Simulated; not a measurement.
# Si₈HO₁₇: molecular dynamics (part 3 of 3)

The same run, continued: Si₈HO₁₇ (slab, 26 atoms in the cell); DFT PBE-D3(BJ), scalar-relativistic, plane waves, PAW, PAW set soft_1, spin-polarised; cutoff 420 eV, 2×2×1 k-mesh, Fermi–Dirac smearing of 0.02 eV, collinear spins. The structure derives from an entry of the Crystallography Open Database. The input holds or restrains some coordinates. It belongs to a series of runs on one base structure; here: dynamics from the last frame of the run before.

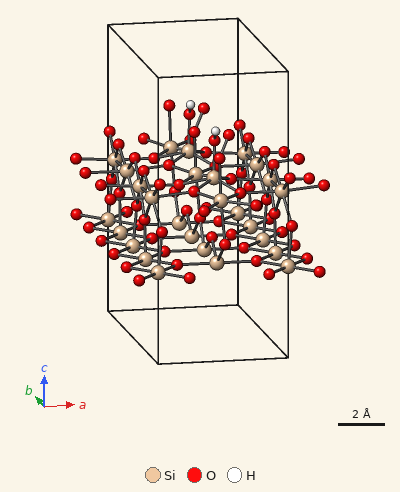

**Figure 1.** The geometry at step 17 of the log (ball-and-stick view of the 1 × 2 repeat of the cell, with the vacuum cut short, seen slightly off an axis; bonded neighbours outside the cell are drawn too).

Trajectory as extended XYZ (Å, eV, eV/Å), 8 of the 31 frames kept, from step=0 to step=30:
```
26
Lattice="5.8926 0.0000 0.0000 0.0000 5.3290 0.0000 0.0000 0.0000 16.7500" Properties=species:S:1:pos:R:3:forces:R:3 step=0 time_fs=0.0 energy=-14756.85176 temperature=1400.0
Si    0.0000    0.0000    1.0000    0.1146  -0.0969   5.8609
Si    2.9463    1.3322    1.0000    0.1109  -3.1631  -0.0548
O     0.1134   -0.0223    2.7077   -0.9793   0.6590   0.9747
O     1.1426    1.3322    1.0000   -1.1408   0.0915  -3.1550
O     3.0119   -0.0766    2.1239   -0.5786   2.0795   0.2562
O     4.7500    1.3322    1.0000    1.6752  -0.1886  -3.0874
Si    2.8923   -0.0343    4.1877   -0.3107   0.9168  -0.5213
Si   -0.0023    1.3082    4.1022    0.7648   0.8364   0.3350
O     2.5488   -0.2603    6.0690    2.1511   3.0008   2.4907
O     3.9827    1.3325    4.1244    2.1365  -1.1420  -0.4781
O     5.9938    0.0065    5.0853   -1.0773  -1.3094  -0.0755
O     1.8182    1.4235    4.3352    1.3076  -0.9954  -1.6096
Si    0.0000    2.6645    1.0000    0.0600   0.0858   6.5651
Si    2.9463    3.9968    1.0000    0.0070   2.2343  -0.4784
O     0.0229    2.6610    2.7440   -0.3268  -0.4803  -0.8024
O     1.1426    3.9968    1.0000   -1.2113  -0.2876  -3.3945
O     2.9948    2.6648    1.9140   -0.4171  -0.4970   0.9464
O     4.7500    3.9968    1.0000    1.7684  -0.0224  -3.3395
Si    3.0965    2.7017    4.5901   -1.8941  -0.4143  -0.6871
Si    0.0783    3.9689    4.0506   -0.8202   0.6238   0.9081
O     3.1787    3.0249    6.1717    1.0842   2.0460  -2.3753
O     4.1416    3.9828    4.1297   -2.1140   1.4094  -0.9972
O     5.8614    2.6593    5.0349   -0.2652   0.0722   1.4938
O     1.7952    3.9544    3.9624    3.2047   0.1338   0.5953
O     3.3390    0.3669    7.0143   -2.0987  -1.5420  -2.6765
H     2.9944    2.3125    6.6745   -1.1510  -4.0501   3.3066
26
Lattice="5.8926 0.0000 0.0000 0.0000 5.3290 0.0000 0.0000 0.0000 16.7500" Properties=species:S:1:pos:R:3:forces:R:3 step=4 time_fs=2.0 energy=-14756.71498 temperature=1039.0
Si    0.0000    0.0000    1.0000    0.1704  -0.2196   6.2900
Si    2.9463    1.3322    1.0000    0.1275  -3.1416   0.0177
O     0.1364   -0.0338    2.7442   -1.1744   1.0555  -0.3619
O     1.1426    1.3322    1.0000   -1.1630   0.1666  -2.8837
O     3.0091   -0.1035    2.1270   -0.5615   2.8130   0.4806
O     4.7500    1.3322    1.0000    1.6951  -0.2277  -2.8352
Si    2.8778   -0.0364    4.1814    0.1050   0.9381  -0.5291
Si   -0.0002    1.3239    4.1074    0.6443   0.1406  -0.3143
O     2.5826   -0.2698    6.0733    1.7202   2.9674   2.3904
O     3.9825    1.3391    4.1312    2.2972  -1.3841  -0.7192
O     5.9974    0.0350    5.0692   -0.9314  -2.1754   0.6263
O     1.8406    1.4317    4.3342    0.6071  -1.0251  -1.6085
Si    0.0000    2.6645    1.0000    0.0362   0.2228   6.5647
Si    2.9463    3.9968    1.0000   -0.0372   2.7597  -1.0765
O     0.0053    2.6842    2.7638   -0.1753  -1.0581  -1.5951
O     1.1426    3.9968    1.0000   -1.2181  -0.3067  -3.3813
O     3.0011    2.6870    1.8970   -0.4751  -1.7341   1.3641
O     4.7500    3.9968    1.0000    1.8293   0.0892  -3.3457
Si    3.0956    2.6941    4.5847   -1.6336   0.1410  -0.5251
Si    0.0640    3.9482    4.0514   -0.6699   2.0325   0.8316
O     3.1819    3.0363    6.1671    0.1955  -1.4868   0.1038
O     4.1622    4.0059    4.1329   -3.0707   0.9444  -0.8909
O     5.8453    2.6528    5.0213   -0.1058   0.3149   2.5045
O     1.7781    3.9453    3.9741    3.8463   0.2099   0.6754
O     3.3330    0.3587    7.0296   -1.8694  -1.3666  -2.5925
H     3.0277    2.2440    6.6862   -0.1888  -0.6701   0.8099
26
Lattice="5.8926 0.0000 0.0000 0.0000 5.3290 0.0000 0.0000 0.0000 16.7500" Properties=species:S:1:pos:R:3:forces:R:3 step=9 time_fs=4.5 energy=-14756.13532 temperature=1025.4
Si    0.0000    0.0000    1.0000    0.2064  -0.3244   6.5123
Si    2.9463    1.3322    1.0000    0.1460  -3.2212   0.0919
O     0.1509   -0.0362    2.7878   -1.2246   1.2781  -1.8269
O     1.1426    1.3322    1.0000   -1.1137   0.2392  -2.5816
O     3.0038   -0.1355    2.1385   -0.5382   3.5669   0.6608
O     4.7500    1.3322    1.0000    1.6374  -0.2579  -2.5691
Si    2.8613   -0.0366    4.1682    0.7005   0.8520  -0.6658
Si    0.0050    1.3411    4.1129    0.3925  -0.5937  -1.1251
O     2.6285   -0.2659    6.0848    0.9159   2.3767   1.7033
O     3.9899    1.3391    4.1384    2.4304  -1.4363  -0.9151
O     5.9999    0.0595    5.0423   -0.6344  -3.0086   1.7052
O     1.8759    1.4420    4.3148   -0.5580  -1.1570  -1.5370
Si    0.0000    2.6645    1.0000   -0.0095   0.3629   6.3558
Si    2.9463    3.9968    1.0000   -0.0851   3.4302  -1.6684
O    -0.0154    2.7096    2.7786    0.0300  -1.6729  -2.2418
O     1.1426    3.9968    1.0000   -1.1904  -0.3027  -3.2943
O     3.0077    2.7063    1.8787   -0.5326  -2.9904   1.8394
O     4.7500    3.9968    1.0000    1.8394   0.2162  -3.3162
Si    3.0914    2.6832    4.5763   -1.2046   0.6706  -0.1121
Si    0.0477    3.9229    4.0482   -0.3633   3.5318   0.8169
O     3.1837    3.0410    6.1614   -0.3475  -4.7381   2.4321
O     4.1759    4.0291    4.1347   -3.7395   0.4523  -0.7325
O     5.8335    2.6456    5.0151    0.0854   0.6290   3.3972
O     1.7723    3.9357    3.9945    3.9594   0.2463   0.6817
O     3.3157    0.3512    7.0369   -1.2370  -0.7354  -1.8634
H     3.0470    2.1401    6.7612    0.4351   2.5862  -1.7473
26
Lattice="5.8926 0.0000 0.0000 0.0000 5.3290 0.0000 0.0000 0.0000 16.7500" Properties=species:S:1:pos:R:3:forces:R:3 step=13 time_fs=6.5 energy=-14755.87395 temperature=1010.6
Si    0.0000    0.0000    1.0000    0.2305  -0.3738   6.5246
Si    2.9463    1.3322    1.0000    0.1605  -3.3571   0.0798
O     0.1608   -0.0336    2.8173   -1.2150   1.3163  -2.8545
O     1.1426    1.3322    1.0000   -1.0582   0.3111  -2.3762
O     3.0031   -0.1524    2.1551   -0.5568   3.8232   0.6012
O     4.7500    1.3322    1.0000    1.5956  -0.2416  -2.3821
Si    2.8491   -0.0366    4.1556    1.2652   0.7605  -1.0080
Si    0.0110    1.3572    4.1121    0.1502  -1.1503  -1.3837
O     2.6750   -0.2604    6.1034   -0.0678   1.5756   0.5604
O     4.0008    1.3344    4.1337    2.3824  -1.1752  -0.9001
O     5.9940    0.0678    5.0142   -0.3286  -3.2139   2.5616
O     1.9057    1.4426    4.2940   -1.5621  -1.0686  -1.3305
Si    0.0000    2.6645    1.0000   -0.0299   0.4435   6.0828
Si    2.9463    3.9968    1.0000   -0.1225   4.1133  -1.9964
O    -0.0239    2.7267    2.7886    0.1507  -2.1010  -2.5748
O     1.1426    3.9968    1.0000   -1.1547  -0.3083  -3.1891
O     3.0125    2.7163    1.8627   -0.5668  -3.7559   2.2814
O     4.7500    3.9968    1.0000    1.8412   0.2794  -3.2429
Si    3.0896    2.6760    4.5702   -0.7473   0.9866   0.1601
Si    0.0308    3.9042    4.0471    0.0668   4.8441   0.7282
O     3.1912    3.0295    6.1665   -0.3991  -4.6779   2.3467
O     4.1790    4.0471    4.1406   -4.0531   0.0287  -0.6296
O     5.8199    2.6507    5.0197    0.3398   0.3014   3.8027
O     1.7799    3.9346    4.0098    3.5714   0.0252   0.7536
O     3.2970    0.3451    7.0369   -0.3117  -0.0095  -0.6211
H     3.0601    2.1459    6.7939    0.4194   2.6240  -1.9942
26
Lattice="5.8926 0.0000 0.0000 0.0000 5.3290 0.0000 0.0000 0.0000 16.7500" Properties=species:S:1:pos:R:3:forces:R:3 step=17 time_fs=8.5 energy=-14756.01540 temperature=950.8
Si    0.0000    0.0000    1.0000    0.2498  -0.3527   6.4337
Si    2.9463    1.3322    1.0000    0.1596  -3.4471   0.0337
O     0.1670   -0.0208    2.8355   -1.1708   1.1214  -3.4866
O     1.1426    1.3322    1.0000   -1.0190   0.3837  -2.2679
O     3.0011   -0.1531    2.1714   -0.5696   3.6715   0.3918
O     4.7500    1.3322    1.0000    1.5538  -0.2102  -2.2761
Si    2.8397   -0.0362    4.1432    1.6903   0.6335  -1.4636
Si    0.0175    1.3703    4.1115   -0.0497  -1.6027  -1.3781
O     2.7239   -0.2540    6.1200   -1.1510   0.5685  -0.9312
O     4.0141    1.3269    4.1267    2.2496  -0.8060  -0.7647
O     5.9813    0.0626    4.9914   -0.0113  -2.8846   3.1342
O     1.9326    1.4426    4.2686   -2.4372  -0.9372  -0.9976
Si    0.0000    2.6645    1.0000   -0.0398   0.4643   5.8259
Si    2.9463    3.9968    1.0000   -0.1400   4.6430  -2.0793
O    -0.0318    2.7382    2.7899    0.2549  -2.2474  -2.4550
O     1.1426    3.9968    1.0000   -1.1398  -0.2938  -3.0728
O     3.0129    2.7201    1.8526   -0.5620  -4.0717   2.5879
O     4.7500    3.9968    1.0000    1.8166   0.3369  -3.1387
Si    3.0955    2.6709    4.5688   -0.4503   1.1945   0.2479
Si    0.0118    3.8963    4.0482    0.4975   5.6662   0.4876
O     3.1968    3.0063    6.1793   -0.0335  -1.7400  -0.0888
O     4.1703    4.0620    4.1453   -3.9961  -0.3786  -0.5452
O     5.8029    2.6616    5.0284    0.5796  -0.2574   3.8591
O     1.7917    3.9318    4.0253    3.0209  -0.1568   0.8214
O     3.2806    0.3435    7.0348    0.7632   0.8799   1.0021
H     3.0837    2.2503    6.7754   -0.0659  -0.1773   0.1204
26
Lattice="5.8926 0.0000 0.0000 0.0000 5.3290 0.0000 0.0000 0.0000 16.7500" Properties=species:S:1:pos:R:3:forces:R:3 step=21 time_fs=10.5 energy=-14755.83955 temperature=968.3
Si    0.0000    0.0000    1.0000    0.2723  -0.2791   6.3844
Si    2.9463    1.3322    1.0000    0.1372  -3.5951  -0.1294
O     0.1706   -0.0047    2.8454   -1.1268   0.7823  -3.7984
O     1.1426    1.3322    1.0000   -1.0389   0.3971  -2.2627
O     2.9974   -0.1466    2.1905   -0.5553   3.3058   0.0565
O     4.7500    1.3322    1.0000    1.5326  -0.2110  -2.2562
Si    2.8351   -0.0328    4.1240    2.0186   0.4871  -1.8339
Si    0.0240    1.3763    4.1131   -0.2436  -1.5432  -1.2713
O     2.7591   -0.2455    6.1310   -1.9309  -0.4535  -2.3189
O     4.0357    1.3157    4.1168    1.8337  -0.3203  -0.5418
O     5.9725    0.0532    4.9775    0.2123  -2.4894   3.5540
O     1.9554    1.4395    4.2379   -3.0060  -0.6886  -0.6857
Si    0.0000    2.6645    1.0000   -0.0369   0.4209   5.6814
Si    2.9463    3.9968    1.0000   -0.1259   4.7396  -1.9015
O    -0.0403    2.7370    2.7853    0.3740  -1.9899  -1.8834
O     1.1426    3.9968    1.0000   -1.1839  -0.2620  -2.9620
O     3.0059    2.7131    1.8485   -0.4961  -3.6465   2.7202
O     4.7500    3.9968    1.0000    1.7792   0.3665  -3.0069
Si    3.1022    2.6706    4.5614   -0.2599   1.1003   0.4490
Si   -0.0085    3.8966    4.0546    0.9119   5.7838   0.1163
O     3.1977    2.9759    6.1864    0.5435   3.5759  -5.0094
O     4.1556    4.0700    4.1449   -3.5963  -0.6569  -0.4898
O     5.7910    2.6746    5.0476    0.8033  -0.8898   3.3953
O     1.8071    3.9335    4.0411    2.3300  -0.4012   0.8102
O     3.2688    0.3382    7.0385    1.5761   1.7708   2.5185
H     3.1166    2.3322    6.7616   -0.7243  -5.3036   4.6654
26
Lattice="5.8926 0.0000 0.0000 0.0000 5.3290 0.0000 0.0000 0.0000 16.7500" Properties=species:S:1:pos:R:3:forces:R:3 step=26 time_fs=13.0 energy=-14756.51866 temperature=1126.5
Si    0.0000    0.0000    1.0000    0.2889  -0.1687   6.3663
Si    2.9463    1.3322    1.0000    0.1056  -3.8513  -0.4037
O     0.1678    0.0093    2.8535   -1.0160   0.4139  -4.1016
O     1.1426    1.3322    1.0000   -1.1414   0.3235  -2.3241
O     2.9960   -0.1269    2.2101   -0.5700   2.6140  -0.4983
O     4.7500    1.3322    1.0000    1.5159  -0.2183  -2.2970
Si    2.8327   -0.0268    4.0896    2.2510   0.3312  -2.0354
Si    0.0336    1.3781    4.1111   -0.4569  -1.2209  -0.5948
O     2.7903   -0.2348    6.1420   -2.5489  -1.5909  -3.8188
O     4.0706    1.2920    4.0951    0.8517   0.5002  -0.1937
O     5.9616    0.0323    4.9680    0.4244  -1.6818   3.7833
O     1.9675    1.4325    4.1961   -2.9719  -0.3072  -0.3680
Si    0.0000    2.6645    1.0000   -0.0293   0.3296   5.5667
Si    2.9463    3.9968    1.0000   -0.0757   4.3134  -1.3994
O    -0.0546    2.7306    2.7737    0.5212  -1.5504  -0.9359
O     1.1426    3.9968    1.0000   -1.2629  -0.1866  -2.8500
O     2.9828    2.6924    1.8521   -0.2950  -2.2751   2.6149
O     4.7500    3.9968    1.0000    1.6739   0.3459  -2.8494
Si    3.1134    2.6750    4.5495   -0.2916   0.4210   0.5916
Si   -0.0267    3.9044    4.0596    1.1386   4.9446   0.2247
O     3.1926    2.9489    6.1807   -0.2337  -2.1728   0.9165
O     4.1290    4.0733    4.1410   -2.6127  -0.9003  -0.5220
O     5.7880    2.6892    5.0923    0.9498  -1.3567   1.7917
O     1.8263    3.9372    4.0575    1.4775  -0.6204   0.6283
O     3.2564    0.3377    7.0455    2.2508   2.6576   4.2009
H     3.1172    2.2449    6.8958    0.0564   0.9067  -1.4928
26
Lattice="5.8926 0.0000 0.0000 0.0000 5.3290 0.0000 0.0000 0.0000 16.7500" Properties=species:S:1:pos:R:3:forces:R:3 step=30 time_fs=15.0 energy=-14756.68739 temperature=1315.0
Si    0.0000    0.0000    1.0000    0.2953  -0.0613   6.4060
Si    2.9463    1.3322    1.0000    0.0842  -4.0028  -0.7091
O     0.1635    0.0188    2.8461   -0.9380   0.1007  -3.8805
O     1.1426    1.3322    1.0000   -1.2356   0.2419  -2.4596
O     2.9922   -0.1068    2.2114   -0.5366   2.0658  -0.7444
O     4.7500    1.3322    1.0000    1.5346  -0.2696  -2.4190
Si    2.8385   -0.0207    4.0584    2.1946   0.0874  -1.8780
Si    0.0406    1.3750    4.1092   -0.5041  -1.0145   0.0150
O     2.8109   -0.2318    6.1430   -2.1687  -1.4588  -3.3997
O     4.1023    1.2717    4.0768   -0.0898   1.0084  -0.0035
O     5.9529    0.0111    4.9718    0.5498  -0.8597   3.5480
O     1.9670    1.4242    4.1638   -2.5559  -0.0950  -0.1653
Si    0.0000    2.6645    1.0000   -0.0168   0.2260   5.5709
Si    2.9463    3.9968    1.0000   -0.0549   3.4350  -0.9386
O    -0.0618    2.7180    2.7608    0.5848  -1.0532  -0.1073
O     1.1426    3.9968    1.0000   -1.3148  -0.1613  -2.8036
O     2.9699    2.6672    1.8665   -0.1751  -0.6729   2.3265
O     4.7500    3.9968    1.0000    1.6154   0.3233  -2.7642
Si    3.1217    2.6726    4.5372   -0.4888   0.0582   0.7725
Si   -0.0381    3.9176    4.0651    1.2508   3.6554   0.4916
O     3.1927    2.9222    6.1718   -0.4593  -3.4664   2.8445
O     4.1038    4.0700    4.1377   -1.5063  -0.9788  -0.6615
O     5.7926    2.6933    5.1339    0.9622  -1.3073   0.2553
O     1.8437    3.9376    4.0685    0.7776  -0.6259   0.3872
O     3.2523    0.3458    7.0613    1.9068   2.3614   3.9082
H     3.0985    2.1791    6.9878    0.2885   2.4640  -3.5909
```

Summary:

- outcome: finished
- mean temperature over the second half: 1067 K
- trajectory: 30 steps, 15 fs
- ensemble: nvt_langevin
- temperature in the input: 1400.0 K
- time step: 0.5 fs
- electrons treated: 135
- potential energy (free energy of the electrons) (last step): −14756.6874 eV
- Fermi energy (last step): 1.412 eV
- net moment of the cell (last step): 1.50 μB
- integrated absolute moment (last step): 2.32 μB
- largest force (length of the vector) (last step), held atoms and coordinates included: 6.413 eV/Å
- hardware: 2 threads of Arm Neoverse V2, 24 GiB of memory available, shared host
- wall time: 14 min (CPU time 28 min)
- peak memory: 1.4 GiB

Notes:

The electronic state found may not be the lowest one. Notes on the run: the magnetisation did not meet its threshold. The k-point mesh may be coarse for a cell of this size, so the results may not be converged. So short a trajectory is not equilibrated.
